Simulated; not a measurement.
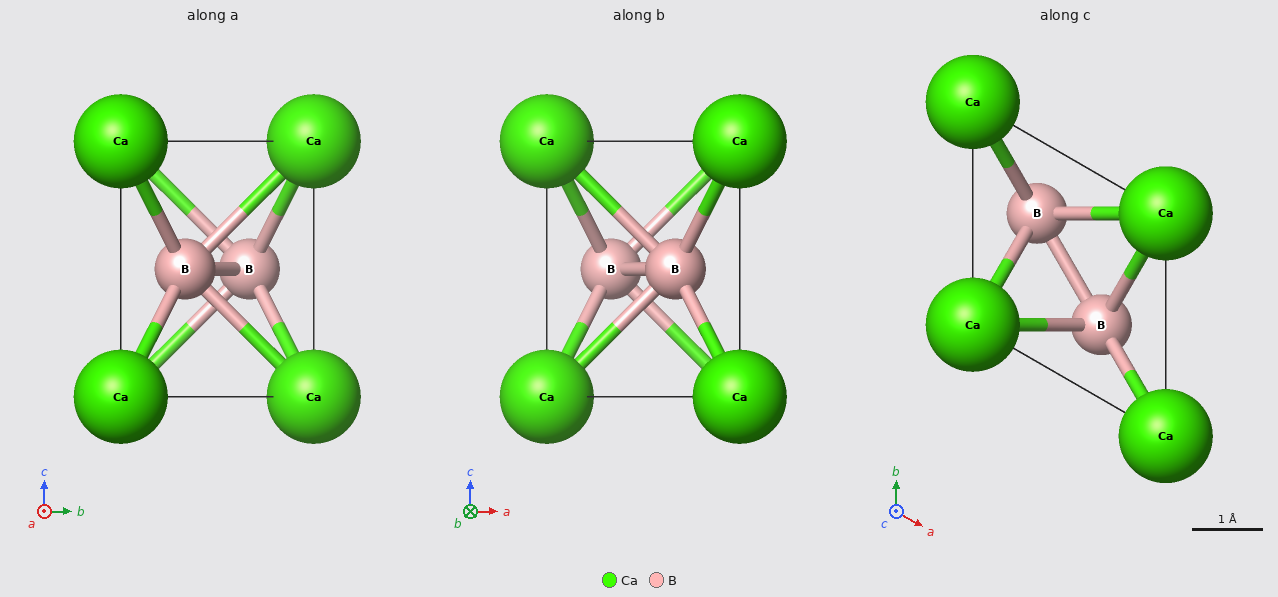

Shown here is a ball-and-stick view of the crystal, taken along the a axis, along the b axis and along the c axis. The wireframe shows the conventional unit cell.

The bonds drawn are B–B up to 1.95 Å, B–Ca up to 3.29 Å (cut-off distances).

The composition is CaB2.

> Which known structure type is this?

AlB₂ type.

> How far does the bonding extend?

The bonds build a three-dimensional framework.

Starting structure: a structure listed in the Materials Project. The cell was then strained or its atoms displaced on purpose. It went into a calculation with the program.

At this level of theory the cell isn't at rest (compressed, at 12 GPa), so its distances can differ from those at equilibrium, the more so the softer the solid.

The PBEsol single point behind this (3 atoms in its input) took 13 s on one thread (processor not recorded). The program was a development build.
